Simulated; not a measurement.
A point defect in Si. A set of calculations on one system.

Supercell: a = 7.59 Å, b = 7.59 Å, c = 12.71 Å, α = 90.00°, β = 90.00°, γ = 120.00°.

Level of theory: DFT PBE, scalar-relativistic, plane waves, PAW.

Core electrons are frozen (PAW), so the maps are meaningful between the atoms, not at the nuclei.

### 1. The defect

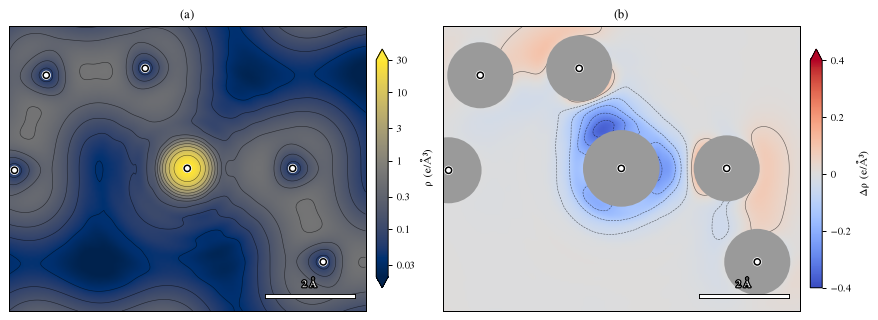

A point defect in Si, in a 32-site supercell (relaxed): (a) valence pseudo-density and (b) its difference from the perfect crystal, on a plane through the defect site (centre) and two of its neighbours; periodic copies of the defect may show near the edges. Circles mark nuclei; grey discs cover the cores in (b).

Host space group P6_3/mmc; k mesh 3×3×1, Gaussian smearing of 0.05 eV; spin-polarised. Periodic copies of the defect are only 7.6 Å apart, so its states may overlap. The defect started at one place with small seeded moments; other sites and spin states weren't tried.

Which defect is it: Mg on a silicon site, interstitial H or interstitial Li?

Answer. Mg on a silicon site: the site holds an atom whose density differs from that of its host twins. Counted by group (filled d shells left out), the cell holds 2 valence electrons fewer than the perfect one, and no moment.

### 2. States near the Fermi level

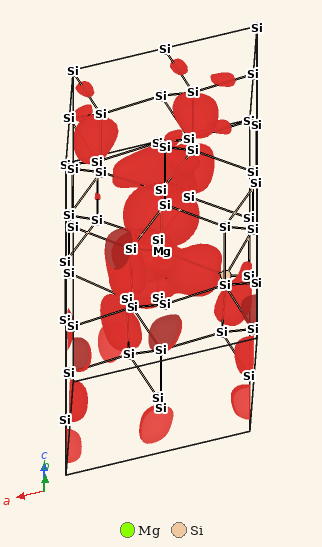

Mg on a silicon site in Si (32-site supercell, relaxed). Density of the Kohn–Sham states between −0.25 and +0.25 eV from the Fermi level, scaled to one electron: red surface at 0.004 1/Å³, in the supercell (defect at the centre) seen at an oblique angle.

Is this a localised defect state, and where does it sit?

Answer. The summed density of these states is partly localised: about 35 % of it stands above the even share that like atoms far from the site hold, and about 45 % lies on the five atoms within 2.6 Å of the site, out of 32. The largest shares are on one Si atom 2.5 Å from the site (20 %) and three Si atoms 2.5 Å from the site (20 % together). Shares are sums over atomic cells sized by the Bader volumes. The cell has no gap at its Fermi level, and in so small a cell a shallow state also piles up near the site, so this doesn't show a bound level. Projected on a minimal set of atomic orbitals, a measure other than the cells, its character is Si 3p (95 %). The window holds 2.9 one-electron states a cell. The perfect supercell's gap on this k mesh is 0.6 eV (semilocal functionals narrow gaps, and a coarse mesh can miss the band edges).

### 3. Changing the charge

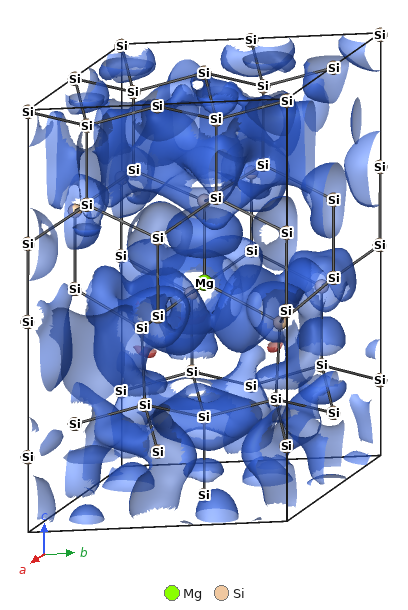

*Mg on a silicon site in Si (32-site supercell, charge −1 at the neutral defect's positions). Change of density from the neutral defect, for each electron added, positive where density is gained: blue surfaces at +0.002 and red ones at −0.002 1/Å³, in the supercell (defect at the centre) seen slightly off an axis (the regions close to the nuclei are left out). Cores are masked to 0.9 Å (Mg) and 0.8 Å (Si).*

Host space group P6_3/mmc; k mesh 3×3×1, Gaussian smearing of 0.05 eV; spin-polarised; the charge is compensated by a uniform background, with no correction for the cell's size. Periodic copies of the defect are only 7.6 Å apart, so its states may overlap. The defect started at one place with small seeded moments; other sites and spin states weren't tried.

Where does the charge come from or go?

Answer. The map is the change of the whole density, so it holds the host's screening as well as the carrier: about 10 % of it stands above the even share that like atoms far from the site hold, and about 25 % lies on the five atoms within 2.6 Å of the site, out of 32. The largest shares are on three Si atoms 2.5 Å from the site (15 % together). Shares are sums over atomic cells sized by the Bader volumes. The moment goes from 0.0 to 0.4 μB; a value that isn't whole means levels partly filled under the smearing. The charged cell has no gap at its Fermi level and the moment changes by less than the charge: the charge is exchanged largely with partly filled bands or levels, so in this small cell it isn't a clean charge state of the defect, whatever the isolated defect does. The neutral cell has no gap at its Fermi level: its highest electrons sit in a partly filled band, so moments needn't be whole; PBE's narrow gaps, its spreading of carriers and the small cell can add to this.

Run times: 4.5 min (neutral defect), 4.2 s (perfect supercell), 37 s (state densities) and 4.6 min (charged defect), on 4 threads of Arm Neoverse N1 (shared host).
